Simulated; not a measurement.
## Electronic structure of ZrPbO3 in real space

```cif
data_structure
_symmetry_space_group_name_H-M 'P 1'
_symmetry_Int_Tables_number 1
_cell_length_a 5.8615
_cell_length_b 5.9799
_cell_length_c 4.1865
_cell_angle_alpha 90.000
_cell_angle_beta 90.000
_cell_angle_gamma 90.000
_cell_volume 146.74
loop_
_atom_site_label
_atom_site_type_symbol
_atom_site_fract_x
_atom_site_fract_y
_atom_site_fract_z
_atom_site_occupancy
Zr1 Zr 0.50000 0.50000 0.00000 1
Zr2 Zr 0.00000 0.00000 0.00000 1
Pb1 Pb 0.50000 0.00000 0.50000 1
Pb2 Pb 0.00000 0.50000 0.50000 1
O1 O 0.75000 0.75000 0.00000 1
O2 O 0.25000 0.25000 0.00000 1
O3 O 0.75000 0.25000 0.00000 1
O4 O 0.25000 0.75000 0.00000 1
O5 O 0.50000 0.50000 0.50000 1
O6 O 0.00000 0.00000 0.50000 1
```

Space group Cmmm; a structure from a database of computed crystals, not necessarily the ambient phase; changed on purpose from its base cell (engineering shear strain xz -0.0200, normal strain along z +0.0000).

Theory: DFT PBE, scalar-relativistic, plane waves, PAW.

In a PAW calculation such maps are meaningful between the atoms, not at the nuclei.

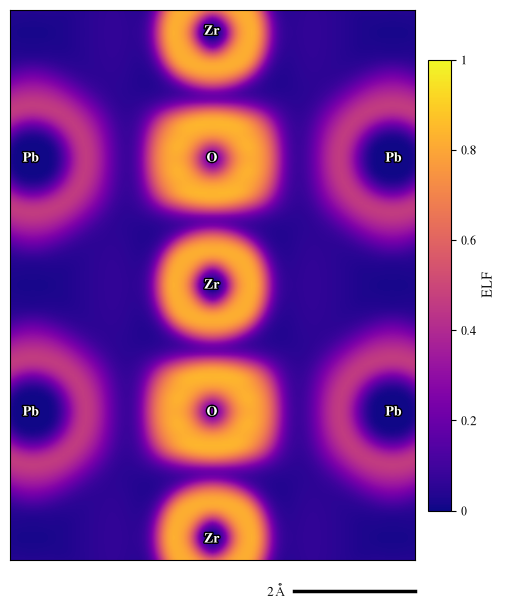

Figure 1. ELF on the (100) plane of the conventional cell.

> What does the map show?

- The plane passes through Zr, Pb and O nuclei.
- Zr–O (2.09 Å): the ELF peaks at about 0.85 in the valence shell of O, 0.6 Å from its nucleus, and drops to about 0.20 between the two atoms (no localised pair shows between them).
- Pb–O (2.99 Å): the ELF is about 0.10 at the midpoint (no shared electron pair shows on this line).
- The features right at Zr lie inside the PAW spheres, where the map follows smoothed inner orbitals and isn't to be read closely.

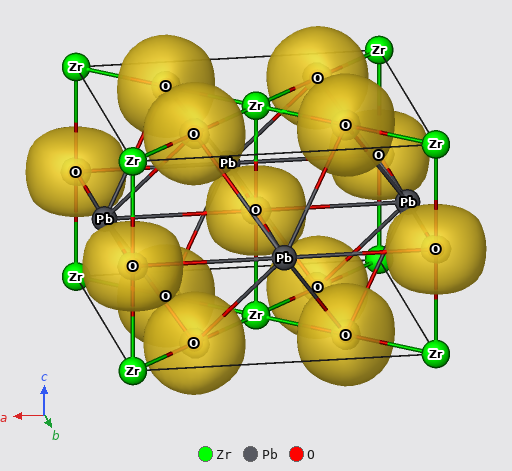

Figure 2. Isosurface of the electron localisation function at 0.6 (yellow), seen at an oblique angle. Core shells and regions of very low density are left out. Sticks mark near contacts.

> Identify the bonds, lone pairs and shells in this picture.

At this value the surface marks out six regions wrapped around O (the valence shell of each), counted in one cell of 10 atoms. Regions shared between cells count once. Profiles from the grid: Pb–O (2.93 Å): the ELF is about 0.10 at the midpoint (no localised pair shows between them).

> Does the calculation give a band gap?

It is gapped, with a Kohn–Sham gap of 2.3 eV at the computed k-points, an upper bound to the gap of this method.

Timing: the PBE single point behind this (5 atoms in its input) took 8.4 s of wall time on one thread of Intel Xeon 6975P-C (Granite Rapids), with a peak memory of 0.55 GiB. The command was `dft run input.yaml --threads 1 --pin off --max-ram 2048MiB --backend cpu --events-out ev --progress --plain --runs-dir out`. The host was shared, and the program was a development build.
